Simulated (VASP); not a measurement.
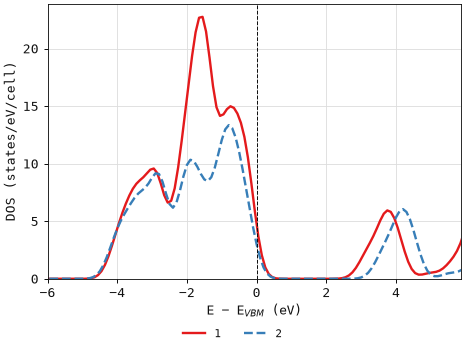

Total densities of states of Ba2LuNbO6, space group Fm-3m (No. 225), 10 atoms in the primitive cell (cubic a = 8.402 Å), by two methods on the same cell. The DOS curves are built from the levels of the k mesh with Gaussians 0.55 eV wide, which also blur the band edges; ripples of that width can come from the mesh. Each is counted from its own valence-band top.

Which curve is which? The methods: r2SCAN, PBE.

1 is PBE; 2 is r2SCAN. PBE gives a gap of 2.88 eV and r2SCAN gives a gap of 3.36 eV.

Settings. PBE: VASP PAW PBE potentials, release 64 (Lu, Ba_sv, Nb_sv, O), no spin polarisation, no spin-orbit coupling, 6×6×6 k mesh, 520 eV cutoff, Gaussian smearing of 0.05 eV (VASP). r2SCAN: VASP PAW PBE potentials, release 64 (Lu_3, Ba_sv, Nb_sv, O), 4f in core, no spin polarisation, no spin-orbit coupling, 6×6×6 k mesh, 520 eV cutoff, Gaussian smearing of 0.01 eV (VASP).

Gaps are the smallest over all k points computed. Spin-orbit coupling is left out, which matters for Lu. LDA, GGA and most meta-GGA functionals understate gaps. The cell comes from a database of computed structures, and whether it is the stable form of this composition wasn't checked. r2SCAN: the PAW data sets were made with another functional. PBE: semilocal functionals put the filled 4f levels of Lu too high.

Cost: of two timed runs behind this (inputs of 10 atoms), the shorter took 3.1 min of wall time and the longer 6.9 min, on one MPI rank of Intel Xeon 6975P-C (Granite Rapids). Of these: PBE single point, 3.1 min. Launch command of the longer: `mpirun -np 1 vasp_std > vasp.out`. The hosts were shared with other jobs.
